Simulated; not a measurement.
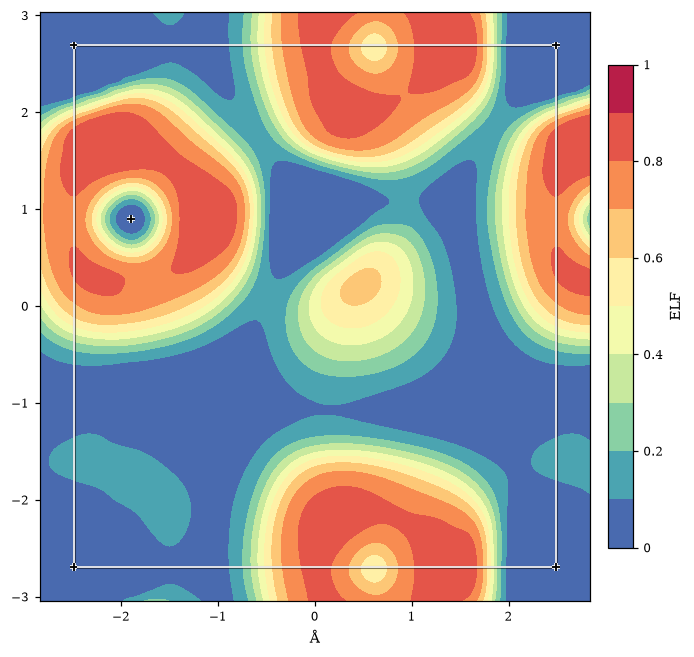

The ELF on a plane through atoms (crosses mark nuclei in the plane).

Computed with an electronic-structure code, DFT r2SCAN, scalar-relativistic, plane waves, PAW.

Candidates:
A. C, a = 4.24 Å, b = 8.74 Å, c = 2.50 Å, α = 90.00°, β = 90.00°, γ = 90.00°. Space group Cmmm; a cell that goes back to a database of computed crystals (as listed there, or changed since), not necessarily the ambient phase.
B. AlN, a = 3.11 Å, b = 4.98 Å, c = 5.38 Å, α = 90.00°, β = 90.00°, γ = 90.00°. Space group P2₁; not relaxed (largest force 1.2 eV/Å).

> Which candidate gave the map?

Candidate B: AlN on the (100) plane of the calculation cell, which holds Al and N. Al–N (1.89 Å): the ELF peaks at about 0.90 in the valence shell of N, 0.7 Å from its nucleus, and is about 0.85 at the midpoint. Al–N (1.89 Å): the ELF peaks at about 0.90 in the valence shell of N, 0.7 Å from its nucleus, and is about 0.85 at the midpoint.

Wall time of the runs with 8 atoms in the input: r2SCAN single point, 7.9 s; r2SCAN cell relaxation, 18 s. They ran on 2 threads of Intel Xeon 6975P-C (Granite Rapids). The times give a sense of scale, and aren't a controlled comparison. The hosts were shared, and the program was a development build.
